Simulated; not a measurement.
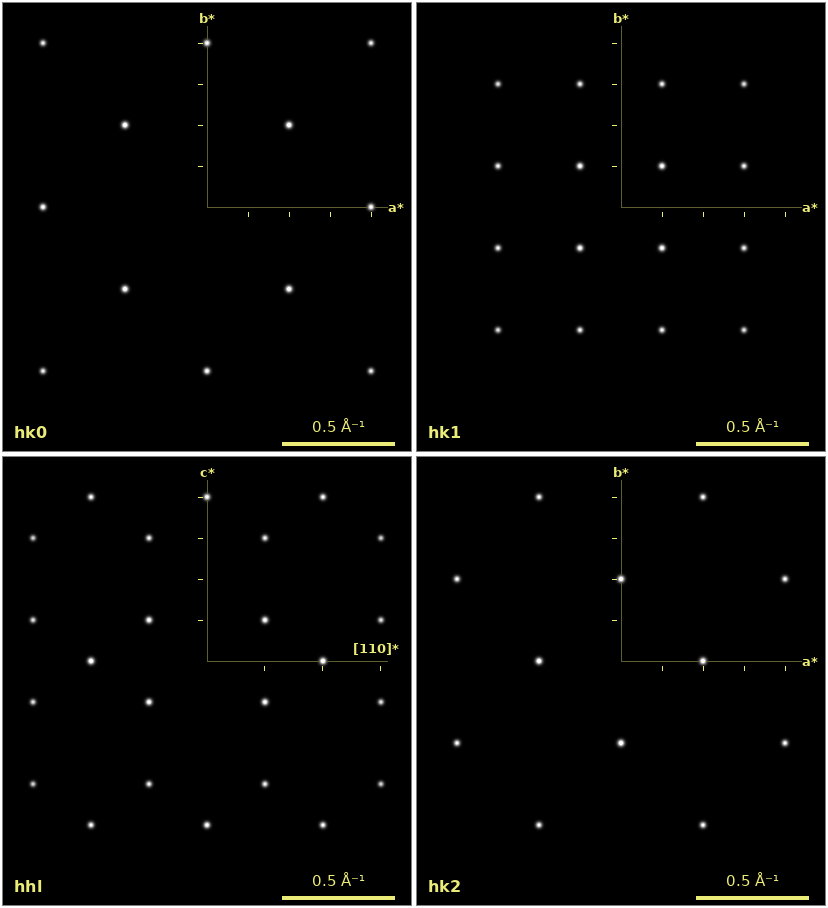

Simulated precession-type sections (X-rays; kinematic intensities, B = 0.5 Å²). The ticks mark integer indices of the conventional cell.

The compound is Si. Structure: the input geometry of an electronic-structure calculation (not necessarily at equilibrium).

Read the reciprocal cell and give the direct cell.

Answer. a* = 0.184, b* = 0.184, c* = 0.184 Å⁻¹; the cell is cubic with a = 5.43 Å.

List the systematic absences.

Answer. Reflections are present only under these conditions. hkl: h + k = 2n, h + l = 2n; hk0: h = 2n, h + k = 4n; hhl: h + l = 2n; h00: h = 4n. The lattice is face-centred (F). Further gaps, such as 2 2 2, 4 4 2, come from atoms on special positions, not from the group's general conditions.

Which space groups fit?

Answer. The intensities have Laue symmetry m-3m (the hk0 layer shows 4mm, hk1 shows 4mm). With these conditions only Fd-3m (No. 227) fits.

Cost: the calculation behind this (2 atoms in its input) took 1.5 s of wall time on 2 threads of Arm Neoverse V1, with a peak memory of 0.39 GiB. The host was shared, so the time is rough. The program was a development build.
